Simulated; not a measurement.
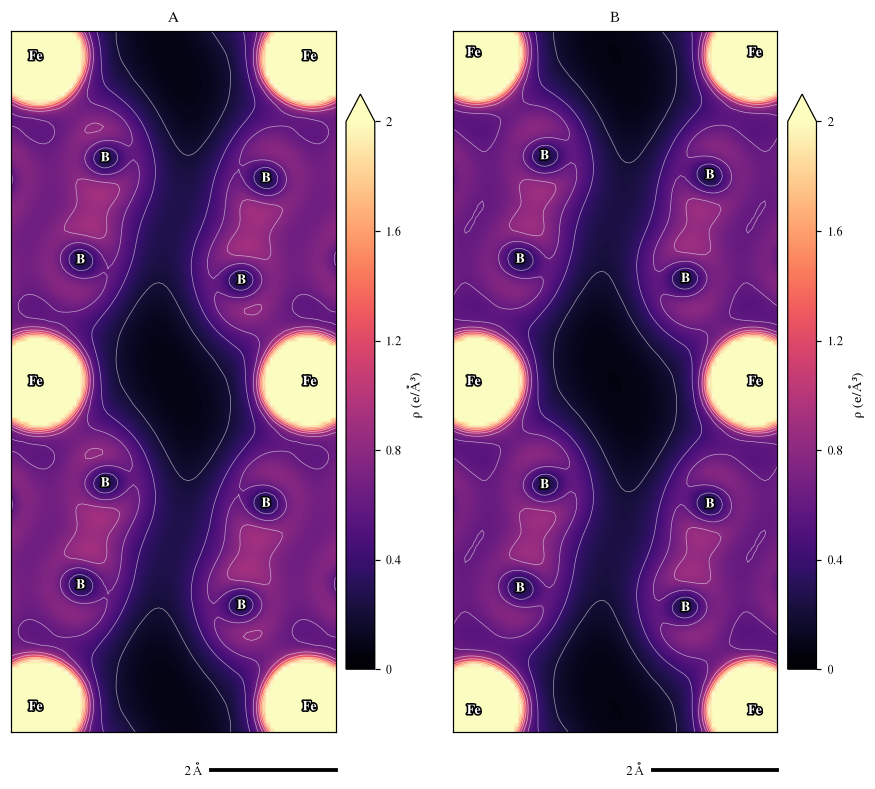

FeB4. The valence pseudo-density of two cells that differ in size and shape, on the (001) plane of each (indices in the axes of the calculation cell), at one length scale and on one colour scale; one has 6.8 and the other 7.2 Å³ an atom.

These are results of an electronic-structure code, DFT PBEsol, scalar-relativistic, plane waves, PAW, not measurements.

In a PAW calculation such maps are meaningful between the atoms, not at the nuclei.

The larger cell:

```cif
data_structure
_symmetry_space_group_name_H-M 'P 1'
_symmetry_Int_Tables_number 1
_cell_length_a 4.5220
_cell_length_b 5.2891
_cell_length_c 3.0234
_cell_angle_alpha 90.000
_cell_angle_beta 90.000
_cell_angle_gamma 90.000
_cell_volume 72.31
loop_
_atom_site_label
_atom_site_type_symbol
_atom_site_fract_x
_atom_site_fract_y
_atom_site_fract_z
_atom_site_occupancy
Fe1 Fe 0.00000 0.00000 0.00000 1
Fe2 Fe 0.50000 0.50000 0.50000 1
B1 B 0.24947 0.31334 0.00000 1
B2 B 0.75053 0.68666 0.00000 1
B3 B 0.74947 0.18666 0.50000 1
B4 B 0.25053 0.81334 0.50000 1
B5 B 0.33743 0.12783 0.50000 1
B6 B 0.66257 0.87217 0.50000 1
B7 B 0.83743 0.37217 0.00000 1
B8 B 0.16257 0.62783 0.00000 1
```

The smaller cell: a = 4.406 Å, b = 5.229 Å, c = 2.956 Å, α = 90.00°, β = 90.00°, γ = 90.00°.

> Which panel shows the smaller cell, and what does the compression change?

Panel A is the smaller cell, by 6 % in volume. From the larger cell to the smaller, Fe–B goes from 2.00 to 1.97 Å, and the density at its midpoint from 0.66 to 0.71 e/Å³; B–B goes from 1.71 to 1.69 Å; the pressure goes from −8 to 9 GPa.

Two timed runs behind this (PBEsol fixed-volume relaxation; inputs of 10 atoms) took 6.9 min of wall time each, on 2 threads of Intel Xeon at 2.5 GHz (Skylake/Cascade Lake). Launch command: `dft run input.yaml --threads 2 --pin off --max-ram 5120MiB --backend cpu --events-out ev --progress --plain --runs-dir out`. The hosts were shared, so the times are rough. The program was a development build.
